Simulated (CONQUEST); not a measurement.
**MoTe$_{2}$: single-point calculation**

- system: MoTe$_{2}$ (P1, 12 atoms in the cell)
- method: Kohn-Sham DFT of a periodic cell, PBE, PseudoDojo NC PBE, no spin polarisation (CONQUEST 1.3)

The structure derives from an entry of the Crystallography Open Database. It belongs to a series of runs on one base structure; here: atoms moved at random by about 0.05 A.

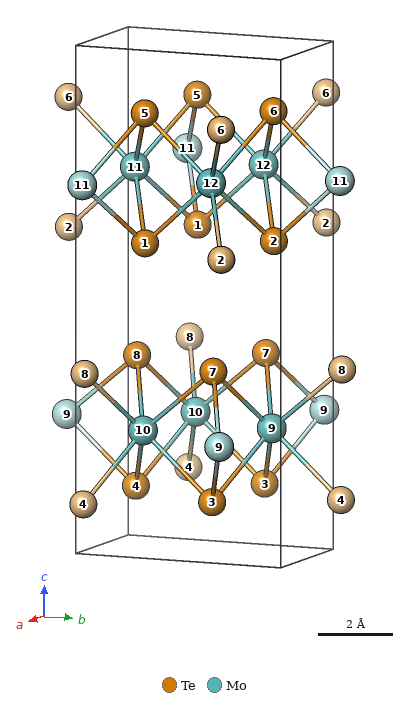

**Figure 1.** The structure as given in the input (ball-and-stick view of the cell of the calculation, seen slightly off an axis; neighbours outside the cell are drawn fainter; atoms are numbered from 1 in the order of the input). Near neighbours in the crystal (not all of them lie inside the picture): Te has 3 Mo at 2.63 to 2.77 Å; Mo has 6 Te at 2.63 to 2.77 Å.

Input:
```
IO.Title Te2Mo
IO.Coordinates coords.dat
IO.FractionalAtomicCoords T
IO.Iprint 2
IO.Iprint_init 1
General.NumberOfSpecies 2
General.PseudopotentialType hamann
AtomMove.TypeOfRun static
AtomMove.FullStress T
Grid.GridCutoff 200
DM.SolutionMethod diagon
Diag.MPMesh T
Diag.GammaCentred T
Diag.MPMeshX 4
Diag.MPMeshY 3
Diag.MPMeshZ 1
Diag.kT 0.00183747
minE.SCTolerance 1e-6
SC.MaxIters 100
IO.AtomChargeOutput T
SC.KerkerPreCondition T
SC.KerkerFactor 0.3
SC.LinearMixingFactor 0.3
%block ChemicalSpeciesLabel
1 127.600 Te
2 95.940 Mo
%endblock
```

Machine: 1 thread of Intel Xeon @ 2.90GHz (Ice Lake), 192 GiB of memory available, shared host.

Launched with:
```bash
Conquest
```

What the program printed:
```
Simulation cell dimensions:     6.6484 a0 x    11.5154 a0 x    26.4063 a0

      Atomic coordinates (a0)
         Atom         X         Y         Z  Species
            1    0.0594    3.9280   16.3875        1
            2    3.3836    9.6857   16.3875        1
            3    0.0155    7.6728    3.1654        1
            4    3.3397    1.9151    3.1654        1
            5    0.0235    3.8909   23.1360        1
            6    3.3477    9.6486   23.1360        1
            7    0.0169    7.7431    9.9541        1
            8    3.3411    1.9854    9.9541        1
            9    3.2726    9.5165    6.6309        2
           10    6.5968    3.7588    6.6309        2
           11    3.3040    1.8394   19.7394        2
           12    6.6282    7.5972   19.7394        2

         Monkhorst-Pack mesh:   4 x   3 x   1 gamma-centred
        This calculation includes non-local pseudopotentials,
         with a maximum core radius of      7.91802317

    Job title: Te2Mo
    Job to be run: static calculation

    Ground state search:
      Support functions represented with PAO basis
      1:1 PAO to SF mapping
      Non-spin-polarised electrons
      Solving for the K matrix using diagonalisation
      Using Fermi-Dirac smearing

    Integration grid size:     48 x   80 x  180

    Integration grid spacing:  0.139 a0 x 0.144 a0 x 0.147 a0

    Number of species:  2
    --------------------------------------------------------
    |   #  mass (au)  Charge (e)  SF Rad (a0)  NSF  Label  |
    --------------------------------------------------------
    |   1    127.600      16.000        7.188   18  Te     |
    |   2     95.940      14.000        8.069   19  Mo     |
    --------------------------------------------------------
          SCF tolerance:                 0.00000100
          SCF iterations:               100

    The functional used will be GGA PBE96

           radial cut-off to be used is taken to be max PAO cut-off radius for this species:    6.952265

           greatest ang. mom. for making density from PAOs:  2

           radial cut-off to be used is taken to be max PAO cut-off radius for this species:    7.918023

           greatest ang. mom. for making density from PAOs:  2
    Minimum blocs/proc is    10800. Maximum blocs/proc is    10800
    set_atom_dens: In set_atomic_density, electrons :     184.000000000000
 matrix_size & matrix_size_padH =          220         220

    Screened ion int: energy:    -847.416123092148 Ha

    new_SC_potl: Starting.  Tolerance:  0.10000E-05

    PulayMixSC: Starting Pulay mixing, A_up =  0.300 A_dn =  0.300
    PulayMixSC: Spin non-polarised calculation.
    PulayMixSC: with Kerker preconditioning, q0 =  0.300
          Harris-Foulkes Energy            :     -1120.016186688716516 Ha
          GroundState Energy (E-(1/2)TS)   :     -1120.016188645213333 Ha
          Free Energy (E-TS)               :     -1120.016190601709923 Ha
          DFT Total Energy                 :     -1119.611261676966933 Ha
          Total number of electrons        :       184.000000000001592
    PulayMixSC: Pulay iteration     1 residual:              0.13748E-02
          Harris-Foulkes Energy            :     -1119.962395135265069 Ha
          GroundState Energy (E-(1/2)TS)   :     -1119.962397125441385 Ha
          Free Energy (E-TS)               :     -1119.962399115617472 Ha
          DFT Total Energy                 :     -1119.803351842843540 Ha
          Total number of electrons        :       184.000056009503709
    PulayMixSC: Pulay iteration     2 residual:              0.95024E-03
          Harris-Foulkes Energy            :     -1119.921353283999451 Ha
          GroundState Energy (E-(1/2)TS)   :     -1119.921355920103224 Ha
          Free Energy (E-TS)               :     -1119.921358556206997 Ha
          DFT Total Energy                 :     -1119.884945251993031 Ha
          Total number of electrons        :       184.000171000232029
    PulayMixSC: Pulay iteration     3 residual:              0.32790E-03
          Harris-Foulkes Energy            :     -1119.917364745278974 Ha
          GroundState Energy (E-(1/2)TS)   :     -1119.917367058437321 Ha
          Free Energy (E-TS)               :     -1119.917369371595896 Ha
          DFT Total Energy                 :     -1119.903634556789257 Ha
          Total number of electrons        :       184.000179808271895
    PulayMixSC: Pulay iteration     4 residual:              0.28640E-03
          Harris-Foulkes Energy            :     -1119.913876623897522 Ha
          GroundState Energy (E-(1/2)TS)   :     -1119.913879210638925 Ha
          Free Energy (E-TS)               :     -1119.913881797380327 Ha
          DFT Total Energy                 :     -1119.901318485126012 Ha
          Total number of electrons        :       184.000211942460169
    PulayMixSC: Pulay iteration     5 residual:              0.11633E-03
          Harris-Foulkes Energy            :     -1119.912360472212640 Ha
          GroundState Energy (E-(1/2)TS)   :     -1119.912362866957665 Ha
          Free Energy (E-TS)               :     -1119.912365261702462 Ha
          DFT Total Energy                 :     -1119.910681797782672 Ha
          Total number of electrons        :       184.000177530113803
    PulayMixSC: Pulay iteration     6 residual:              0.43595E-04
          Harris-Foulkes Energy            :     -1119.912362520642318 Ha
          GroundState Energy (E-(1/2)TS)   :     -1119.912364890521303 Ha
          Free Energy (E-TS)               :     -1119.912367260400288 Ha
          DFT Total Energy                 :     -1119.909936113833737 Ha
          Total number of electrons        :       184.000185851058035
    PulayMixSC: Pulay iteration     7 residual:              0.58434E-04
          Harris-Foulkes Energy            :     -1119.912055812196968 Ha
          GroundState Energy (E-(1/2)TS)   :     -1119.912058001365267 Ha
          Free Energy (E-TS)               :     -1119.912060190533794 Ha
          DFT Total Energy                 :     -1119.911944828036667 Ha
          Total number of electrons        :       184.000191759488700
    PulayMixSC: Pulay iteration     8 residual:              0.16265E-04
          Harris-Foulkes Energy            :     -1119.912048339244393 Ha
          GroundState Energy (E-(1/2)TS)   :     -1119.912050523778362 Ha
          Free Energy (E-TS)               :     -1119.912052708312103 Ha
          DFT Total Energy                 :     -1119.911968802694673 Ha
          Total number of electrons        :       184.000190714631003
    PulayMixSC: Pulay iteration     9 residual:              0.14169E-04
          Harris-Foulkes Energy            :     -1119.912038037294451 Ha
          GroundState Energy (E-(1/2)TS)   :     -1119.912040206989104 Ha
          Free Energy (E-TS)               :     -1119.912042376683985 Ha
          DFT Total Energy                 :     -1119.912013796671999 Ha
          Total number of electrons        :       184.000190203943873
    PulayMixSC: Pulay iteration    10 residual:              0.10345E-04
          Harris-Foulkes Energy            :     -1119.912035314552668 Ha
          GroundState Energy (E-(1/2)TS)   :     -1119.912037466340053 Ha
          Free Energy (E-TS)               :     -1119.912039618127437 Ha
          DFT Total Energy                 :     -1119.912032982450455 Ha
          Total number of electrons        :       184.000184959842869
    PulayMixSC: Pulay iteration    11 residual:              0.52268E-05
          Harris-Foulkes Energy            :     -1119.912035247639324 Ha
          GroundState Energy (E-(1/2)TS)   :     -1119.912037397120457 Ha
          Free Energy (E-TS)               :     -1119.912039546601591 Ha
          DFT Total Energy                 :     -1119.912033385384348 Ha
          Total number of electrons        :       184.000185903464825
    PulayMixSC: Pulay iteration    12 residual:              0.45062E-05
          Harris-Foulkes Energy            :     -1119.912034908236137 Ha
          GroundState Energy (E-(1/2)TS)   :     -1119.912037054851908 Ha
          Free Energy (E-TS)               :     -1119.912039201467906 Ha
          DFT Total Energy                 :     -1119.912034196795503 Ha
          Total number of electrons        :       184.000190507596926
    PulayMixSC: Pulay iteration    13 residual:              0.15946E-05
          Harris-Foulkes Energy            :     -1119.912034913322486 Ha
          GroundState Energy (E-(1/2)TS)   :     -1119.912037062168110 Ha
          Free Energy (E-TS)               :     -1119.912039211013962 Ha
          DFT Total Energy                 :     -1119.912034378825410 Ha
          Total number of electrons        :       184.000189752426564
    PulayMixSC: Pulay iteration    14 residual:              0.12430E-05
          Harris-Foulkes Energy            :     -1119.912034990520851 Ha
          GroundState Energy (E-(1/2)TS)   :     -1119.912037144673150 Ha
          Free Energy (E-TS)               :     -1119.912039298825221 Ha
          DFT Total Energy                 :     -1119.912034553638250 Ha
          Total number of electrons        :       184.000188371351470
    PulayMixSC: Pulay iteration    15 residual:              0.65469E-06
    PulayMixSC: Reached SCF tolerance of  0.65469E-06 after     15 iterations
      | Number of electrons      =       184.000188
      |* band energy as 2Tr[K.H] =      -201.460951015507362 Ha
      |  screened ion-ion energy =      -847.416123092148155 Ha
      |  Ha correction           =         3.887608993973068 Ha
      |  XC correction           =       -74.922660425784173 Ha
      | GS Energy as E-(1/2)TS   =     -1119.912037144673150 Ha
      | Free Energy as E-TS      =     -1119.912039298825221 Ha
      |* Harris-Foulkes energy   =     -1119.912034990520851 Ha
      |* DFT total energy        =     -1119.912034553638250 Ha
      |  estimated accuracy      =        -0.000000436882601 Ha

    force: Forces on atoms (Ha/a0)
    force:  Atom   X              Y              Z
    force:     1  -0.0057990951  -0.0141506138  -0.0209812958
    force:     2  -0.0057990951  -0.0141506138  -0.0209812958
    force:     3  -0.0048651349  -0.0054940081  -0.0054342944
    force:     4  -0.0048651349  -0.0054940081  -0.0054342944
    force:     5  -0.0034440761  -0.0106193281   0.0142949505
    force:     6  -0.0034440761  -0.0106193281   0.0142949505
    force:     7  -0.0062800446  -0.0115518228   0.0231899999
    force:     8  -0.0062800446  -0.0115518228   0.0231899999
    force:     9   0.0111922215   0.0173236993  -0.0180138484
    force:    10   0.0111922215   0.0173236993  -0.0180138484
    force:    11   0.0089163874   0.0244913578   0.0066686994
    force:    12   0.0089163874   0.0244913578   0.0066686994

    force: Maximum force :        0.02449136(Ha/a0) on atom        11 in y direction
    force: Force Residual:        0.02334803 Ha/a0
    force: Total stress:         -5.60132080    -0.00249837    -0.09104859 GPa
                            -0.00249837    -6.44414859     0.19585241
                            -0.09104859     0.19585241    -8.48875013
    force: Average pressure:      6.84473984 GPa

    force: Finished force
    get_E_and_F: Change in energy during last step of electronic optimisation: -0.77198E-07

    BIBLIOGRAPHY: Please consider citing the following references in the conquest.bib file

    CONQUEST:         Bowler2002pt, Miyazaki2004, Nakata2020
    Basis:            Bowler2019
    DM:               Bowler:2006xr
    Pseudopotentials: Hamann2013, Bowler2019
    XC functional:    Perdew1996
```

File coords.dat:
```
    6.6484344517     0.0000000000     0.0000000000
    0.0000000000    11.5154262607     0.0000000000
    0.0000000000     0.0000000000    26.4062769751
12
  0.0089385000   0.3411055000   0.6205920000 1 T T T
  0.5089385000   0.8411055000   0.6205920000 1 T T T
  0.0023315000   0.6663085000   0.1198720000 1 T T T
  0.5023315000   0.1663085000   0.1198720000 1 T T T
  0.0035295000   0.3378845000   0.8761570000 1 T T T
  0.5035295000   0.8378845000   0.8761570000 1 T T T
  0.0025430000   0.6724150000   0.3769590000 1 T T T
  0.5025430000   0.1724150000   0.3769590000 1 T T T
  0.4922355000   0.8264145000   0.2511120000 2 T T T
  0.9922355000   0.3264145000   0.2511120000 2 T T T
  0.4969640000   0.1597370000   0.7475260000 2 T T T
  0.9969640000   0.6597370000   0.7475260000 2 T T T
```

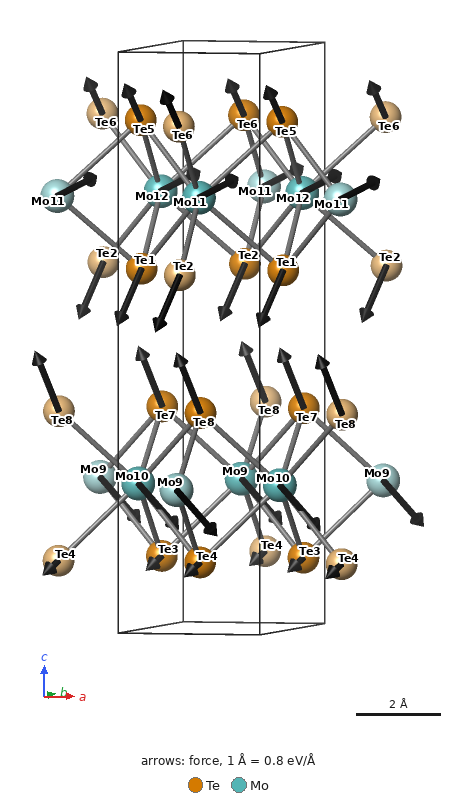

**Figure 2.** Forces on the atoms as black arrows (ball-and-stick view of the cell of the calculation, seen at an oblique angle; neighbours outside the cell are drawn fainter; atoms are numbered from 1 in the order of the input). The largest act on Mo9, Mo10 (1.41 eV/Å); Mo11, Mo12 (1.38 eV/Å); Te7, Te8 (1.37 eV/Å); Te1, Te2 (1.34 eV/Å), among others. The geometry is not a stationary point of this energy.

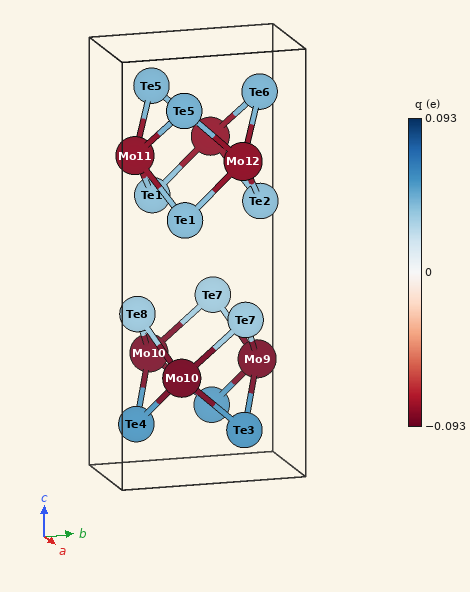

**Figure 3.** Mulliken charges, as the colour of each atom (ball-and-stick view of the cell of the calculation, seen slightly off an axis; atoms are numbered from 1 in the order of the input). By element: Te +0.03 to +0.05 and Mo −0.09 to −0.08 e.

Key numbers:

- outcome: converged
- space group (tolerance 0.01 Å): P1 (1)
- electrons treated: 184
- free energy: −30474.3591 eV
- Fermi energy: −4.332 eV
- gap on the k-point mesh: 0.78 eV
- pressure: 6.84 GPa
- largest force (length of the vector): 1.408 eV/Å
- wall time: 6.3 min
- peak memory: 4.8 GiB

Remarks:

The cell is under a pressure of 6.8 GPa at this level, so it is not at its volume of zero pressure.
